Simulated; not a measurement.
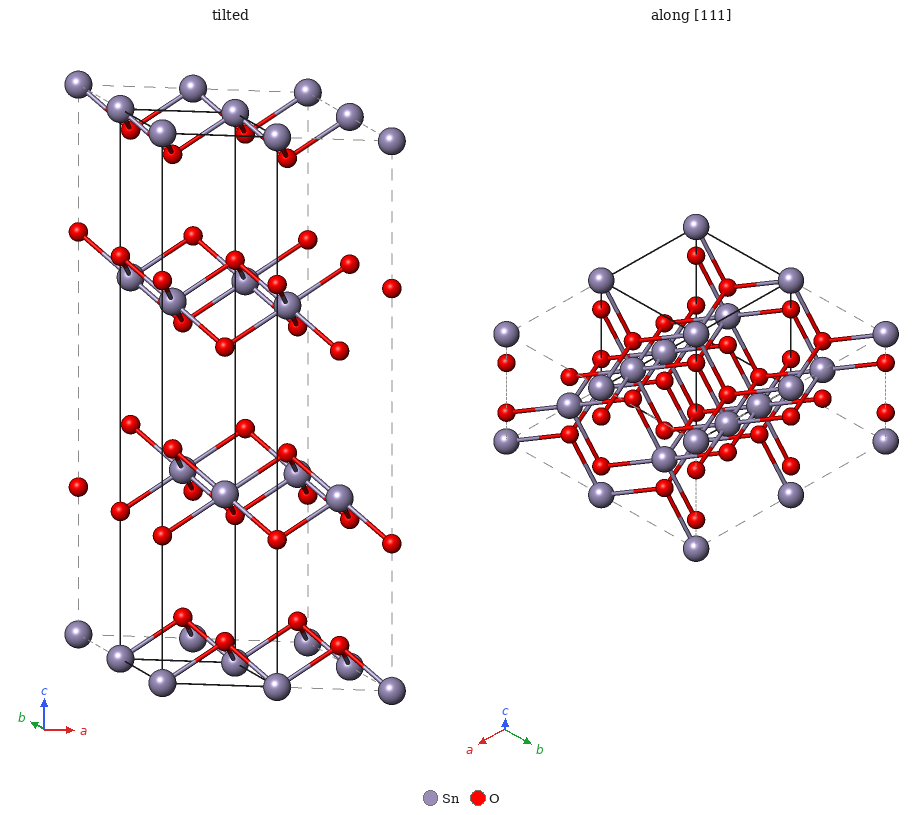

A ball-and-stick picture of a crystal structure, seen slightly off an axis and along [111]. The drawing covers 2×2×1 cells, and the solid lines enclose one conventional unit cell.

What can be read from this drawing?

The material is SnO₂. Its lattice is rhombohedral (trigonal R), its space group R-3m (No. 166). Its structure type: cadmium chloride (CdCl₂) type. With Z = 3, the cell contains 3 Sn, 6 O. Sn is linked to six O in a distorted octahedral arrangement. O sits among three Sn in a trigonal pyramidal arrangement. The contacts within bonding distance build SnO2 layers parallel to (001).

Starting structure: a structure listed in the Materials Project. The cell was then strained or its atoms displaced on purpose. It went into a calculation with the program.

At this level of theory the cell isn't at rest (compressed, at 7 GPa), so its distances can differ from those at equilibrium, the more so the softer the solid.

Run time: the PBE single point behind this (3 atoms in its input) took 11 s on one thread (processor not recorded). The program was a development build.
